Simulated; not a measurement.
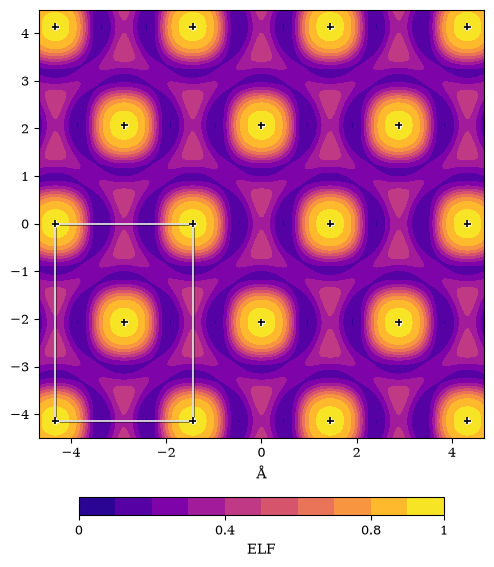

The ELF on a plane through atoms (crosses mark nuclei in the plane).

Level of theory: DFT, PBE, PAW with the program's default frozen-core files, scalar-relativistic.

Candidates:
A. BaTiO$_{3}$, a = 3.98 Å, b = 5.67 Å, c = 5.58 Å, α = 90.00°, β = 90.00°, γ = 90.00°. Space group Amm2; changed on purpose from its base cell (zz strain of -2 %, PAW files); computed pressure about 6 GPa in this cell; computed without spin polarisation.
B. Cr, a = 2.88 Å, b = 2.88 Å, c = 2.97 Å, α = 90.00°, β = 90.00°, γ = 90.00°. Space group I4/mmm; changed on purpose from its base cell (zz strain of +3 %, PAW files); computed pressure about −15 GPa in this cell; the program warned that a starting moment wasn't kept; spin-polarised, but the moments vanished.
C. TaN, a = 2.91 Å, b = 5.17 Å, c = 5.20 Å, α = 119.57°, β = 90.57°, γ = 90.21°. Space group P1; changed on purpose from its base cell (equal xy, yz and zx shear strains of +1 %, PAW files); computed pressure about 5 GPa in this cell.

### Which system is this?

Candidate B: Cr on the (011) plane of the conventional cell, which holds Cr. Cr–Cr (2.52 Å): the ELF is about 0.30 at the midpoint; no localised pair shows between them.

Cost: 3 timed runs behind this took 7.6 to 12 s of wall time each, on 1 to 2 threads of Intel Xeon 6975P-C (Granite Rapids). Launch command of the longest: `dft run input.yaml --threads 2 --pin off --max-ram 6144MiB --backend cpu --events-out ev --progress --plain --runs-dir out`. The hosts were shared, so the times are rough. The program was a development build.
